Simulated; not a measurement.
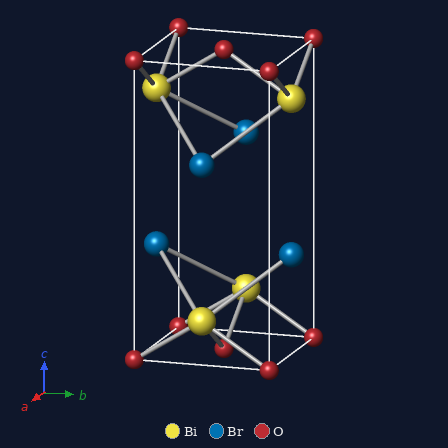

System: BiBrO, space group P4/nmm (No. 129). The picture shows the conventional cell.

The given structure:
```yaml
crystal:
  lattice:
    - [3.92574, 0.00000, 0.00000]
    - [0.00000, 3.92574, 0.00000]
    - [0.00000, 0.00000, 8.52611]
  atoms:
    - { symbol: Bi, position: [0.00000, 0.50000, 0.14623] }
    - { symbol: Bi, position: [0.50000, 0.00000, 0.85377] }
    - { symbol: Br, position: [0.00000, 0.50000, 0.66828] }
    - { symbol: Br, position: [0.50000, 0.00000, 0.33172] }
    - { symbol: O, position: [0.00000, 0.00000, 0.00000] }
    - { symbol: O, position: [0.50000, 0.50000, 0.00000] }
```

Input of one of the runs behind the figure:
```
crystal:
  lattice:
    - [3.92, 0.0, 0.0]
    - [0.0, 3.92, 0.0]
    - [0.0, 0.0, 8.11]
  atoms:
    - { symbol: Bi, position: [0.0, 0.5, 0.153] }
    - { symbol: Bi, position: [0.5, 0.0, 0.847] }
    - { symbol: Br, position: [0.0, 0.5, 0.65] }
    - { symbol: Br, position: [0.5, 0.0, 0.35] }
    - { symbol: O, position: [0.0, 0.0, 0.0] }
    - { symbol: O, position: [0.5, 0.5, 0.0] }
basis:
  ecutwfc: 500
kpoints:
  mp_grid: { grid: [6, 6, 4] }
hamiltonian:
  xc: r2scan
scf:
  occupations: { method: gaussian, width: 0.02 }
output:
  forces: true
  stress: true
  eigenvalues: true
  write_density: true
  write_potential: true
  elf: true
  volumetric_format: npy
relax:
  adjacent_minimum: "off"
  f_tol: 0.005
  max_steps: 80
  cell: { stress_tol: 0.05 }
```

Command:
```bash
dft run input.yaml --threads 1 --pin off --max-ram 2560MiB --backend cpu --events-out ev --progress --plain --runs-dir out
```

Computed with an electronic-structure code: third-order Birch-Murnaghan fit to density functional energies at scaled volumes of the given relaxed cell, shape and atoms relaxed at each volume (as far as symmetry leaves them free); energies count from the fitted minimum; plane waves with PAW datasets, Γ-centred k mesh. Level: r2SCAN, no spin polarisation.

wave cutoff 500 eV; k mesh 6×6×4; occupations Gaussian; smearing width 0.02 eV.

Predict the energy above the minimum against volume. The volume takes the values 19.272, 19.929, 20.586, 21.243, 21.900, 22.557, 23.214, 24.090 Å³/atom.

A third-order Birch–Murnaghan fit gives V0 = 21.94 Å³/atom, B0 = 16.6 GPa. The energy above the minimum is 33.4 meV/atom at volume 19.272 Å³/atom and 5.6 meV/atom at 24.090 Å³/atom; the lowest computed point is at volume 21.900 Å³/atom (0.0 meV/atom).

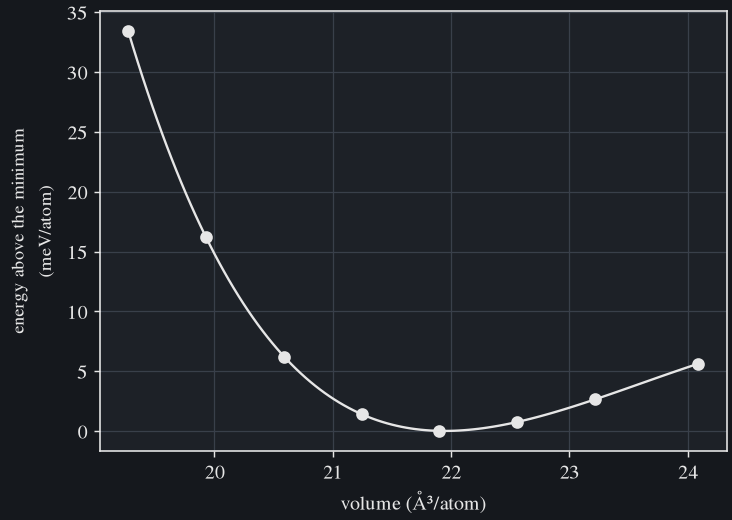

Keep in mind: pressure derivative unusual.

Wall-clock times with 6 atoms in the input, where recorded: r2SCAN fixed-volume relaxation (7 runs), 91 s to 2.3 min each; r2SCAN cell relaxation, 2.4 min. They ran on one thread of Arm Neoverse V1 or Intel Xeon Platinum 8488C (Sapphire Rapids). The times give a sense of scale, and aren't a controlled comparison. The hosts were shared, so the times are rough. The program was a development build.
